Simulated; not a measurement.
# A series of single points on NbRu3

System: NbRu3 (P4/mmm, 4 atoms in the cell).
Method: DFT PBEsol, scalar-relativistic, plane waves, PAW, no spin polarisation.

The 6 runs differ only in the geometry, by a strain of the cell at fixed fractional positions. Against run 4, the strain is εzz = η. The structure derives from an entry of the Crystallography Open Database.

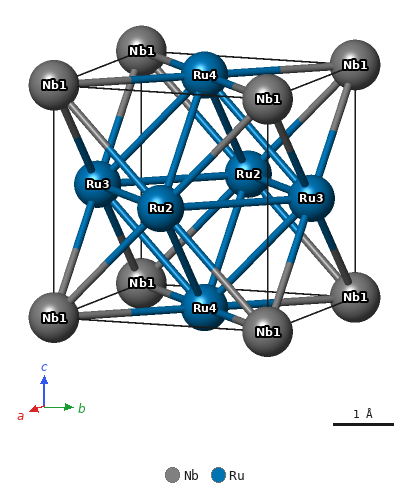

Figure 1. The structure of run 4 (ball-and-stick view of the cell of the calculation, seen slightly off an axis; atoms are numbered from 1 in the order of the input). An atom can appear more than once, as a periodic image.

### Input of run 4
```yaml
crystal:
  lattice:
    - [3.851127581, 0.0, 0.0]
    - [0.0, 3.851127581, 0.0]
    - [0.0, 0.0, 3.9281501326]
  atoms:
    - { symbol: Nb, position: [0.0, 0.0, 0.0] }
    - { symbol: Ru, position: [0.0, 0.5, 0.5] }
    - { symbol: Ru, position: [0.5, 0.0, 0.5] }
    - { symbol: Ru, position: [0.5, 0.5, 0.0] }
basis:
  ecutwfc: 420
kpoints:
  mp_grid: { grid: [14, 14, 14] }
hamiltonian:
  xc: pbesol
scf:
  occupations: { method: gaussian, width: 0.1 }
output:
  forces: true
  stress: true
  eigenvalues: true
```

Command:
```bash
dft run input.yaml --threads 1 --pin off --max-ram 2560MiB --backend cpu --events-out ev --progress --plain --runs-dir out
```

Run 2 differs from it as follows:
```diff
-    - [0.0, 0.0, 3.9281501326]
+    - [0.0, 0.0, 3.7741050294]
```

### Results, with one run withheld

```tsv
run	strain parameter η (%)	free energy per atom, from the lowest run given (meV)	pressure (GPa)
1	−5.8824	32.54	13.44
2	−3.9216	?	?
3	−1.9608	0.00	0.05
4	0.0000	7.14	−5.50
5	1.9608	27.68	−10.38
6	3.9216	59.71	−14.67
```

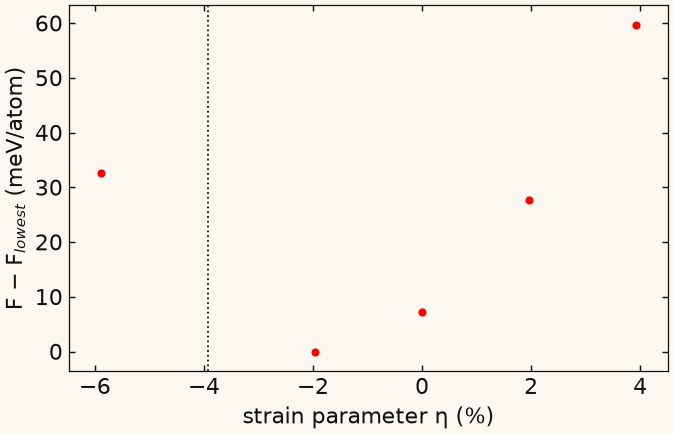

Figure 2. Free energy per atom of the runs given; the dotted line marks run 2.

Estimate the energy of run 2 from the others.

A cubic polynomial in the coordinate, fitted to the 5 runs given, misses them by at most 0.03 meV per atom. With x = η + 0.3922, it reads F = 4.6103 + 5.8294 x + 1.7765 x² − 0.03861 x³ (meV per atom). At run 2 it gives 7.86 meV per atom, and the run itself gives 7.80. The fit has its minimum at η = −1.9534 %.

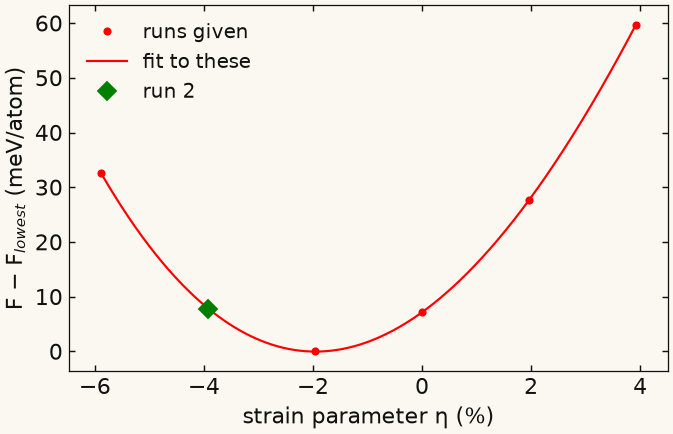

Figure 3. The fit and the withheld run.

### Output, shortened to warnings, some set-up lines, iterations and results (run 2)
```
Basis set: ecut = 420 eV, 1085 PW (Γ), exchange–correlation on 54×54×54 points (8 copies of the dense FFT grid, shifted against one another)
Symmetry: 16 space group operations
k-points: 288 of 2744
Initial density: superposition of atomic densities (neutral atoms: chi_scale 0, normalization atom), corrected by the library's trained network
[...]
SCF iter   1: F=—  HF=-21945.447129 eV  |F-HF|=—  |Δ(HF+E_count)|=         —  Δρ=1.01e-2  dr2=5.42e-2  ethr=1.77e-3  ⟨swp⟩=5.0  Hψ=36622  notcnv=0
SCF iter   2: F=—  HF=-21945.440438 eV  |F-HF|=—  |Δ(HF+E_count)|=   6.69e-3  Δρ=4.25e-3  dr2=9.74e-3  ethr=8.89e-5  ⟨swp⟩=1.4  Hψ=14407  notcnv=0
SCF iter   3: F=—  HF=-21945.439000 eV  |F-HF|=—  |Δ(HF+E_count)|=   1.44e-3  Δρ=6.14e-4  dr2=1.35e-4  ethr=1.60e-5  ⟨swp⟩=2.0  Hψ=14139  notcnv=0
SCF iter   4: F=—  HF=-21945.439001 eV  |F-HF|=—  |Δ(HF+E_count)|=   9.06e-7  Δρ=9.79e-5  dr2=4.78e-6  ethr=2.22e-7  ⟨swp⟩=2.1  Hψ=18407  notcnv=0
SCF iter   5: F=—  HF=-21945.438965 eV  |F-HF|=—  |Δ(HF+E_count)|=   3.57e-5  Δρ=4.24e-5  dr2=1.71e-6  ethr=7.83e-9  ⟨swp⟩=2.0  Hψ=15457  notcnv=0
SCF iter   6: F=-21945.438965 eV  HF=-21945.438965 eV  |F-HF|=6.88e-9  |Δ(HF+E_count)|=   1.70e-7  Δρ=6.83e-6  dr2=1.81e-8  ethr=1.64e-10  ⟨swp⟩=6.1  Hψ=46009  notcnv=0
SCF 1 converged in 6 iterations: F = -21945.438965 eV  dr2 = 1.81e-8
SCF converged after 6 iterations
Free energy (F): -21945.438965 eV
Harris-Foulkes:  -21945.438965 eV  (|F-HF|=6.88e-9)
Internal energy: -21945.418512 eV  (E = F + TS)
E sigma→0 (E₀):  -21945.428738 eV
Entropy (-TS):   -0.020453 eV (-5.113 meV/atom)
Fermi energy:    22.685122 eV
--- Per-component energies (eV) ---
  E_band       = -188.179940
  E_kinetic    = 1946.829127
  E_local      = -4479.603860  (includes V_loc(G=0)·N_el)
  E_nonlocal   = 1156.347495
  E_hartree    = 1449.521551
  E_xc         = -746.346420
  E_vxc        = -933.089830  (∫ρ·V_xc dr)
  E_paw        = -13216.941964  (= ΣΔE_a)
  E_vpaw       = -777.704526  (= ΣTr[D̂ρ^β])
  E_aug_tail   = -0.000597  (compensation charges beyond the density's cutoff)
  E_ewald      = -8056.172440
  E_core_change = 0.948597  (= ΣΔE_core)
  E_smearing   = -0.020453  (= −TS)
  E_closure    = -0.000000  (closes the sum)
  Σ components = -21945.438965   (vs F -21945.438965, Δ=0.00e0)
--- Forces (eV/Å), atoms counted from 1 ---
  atom   1  Nb     0.00000000     0.00000000     0.00000000
  atom   2  Ru     0.00000000     0.00000000     0.00000000
  atom   3  Ru     0.00000000     0.00000000     0.00000000
  atom   4  Ru     0.00000000     0.00000000     0.00000000
  max |Σ_I F_I| component: 3.00e-29 eV/Å
--- Stress (GPa, compression-positive) ---
        5.032243       0.000000       0.000000
        0.000000       5.032243       0.000000
        0.000000       0.000000       8.914684
  P = ⅓ Tr σ = 6.3264 GPa (63.264 kbar)
```

Cost: 6 timed runs behind this (PBEsol single point; inputs of 4 atoms) took 12 to 34 s of wall time each (median 27 s), on one thread of Arm Neoverse V1. The hosts were shared with other jobs. The program was a development build.
